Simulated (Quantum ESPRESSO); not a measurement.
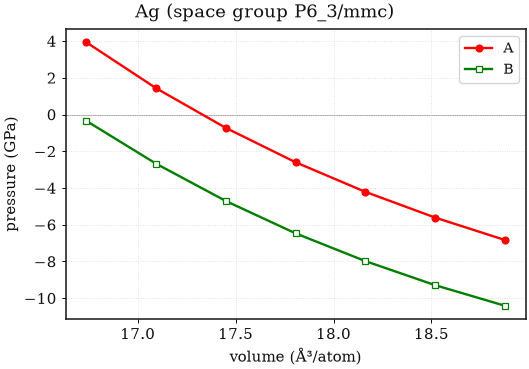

Plotted: pressure against volume, with one curve for each functional, for Ag (space group P6_3/mmc). The labels are replaced by letters. In alphabetical order the cases are: PBEsol; r2SCAN.

Computed with Quantum ESPRESSO 7.5: plane-wave DFT, no spin polarisation; energies at scaled volumes of the given cell, shape and fractions fixed, counted from the fit's minimum, third-order Birch-Murnaghan fit. All runs: no spin polarisation.

```
       setting        value
   occupations  Fermi–Dirac
smearing width      0.05 eV
```

Q: Which letter stands for which functional?

A: A: r2SCAN; B: PBEsol.

Limits of the calculation: coarse k mesh (r2SCAN); the fit and the printed pressures may not fully agree, or the minimum may lie near the end of the range (PBEsol); potentials made for another functional (r2SCAN); the atomic fractions, and in a volume scan the shape, are frozen while scaling, which makes layered, chain and framework solids too stiff.

Time and hardware: 16 timed runs behind this (inputs of 2 atoms) took 15 s to 17 min of wall time each (median 2.2 min), on 2 MPI ranks of Arm Neoverse V2. Among them: PBEsol single point (7 runs), 15 to 20 s each; r2SCAN equation of state, 17 min. This isn't a like-for-like benchmark. The hosts were shared with other jobs.
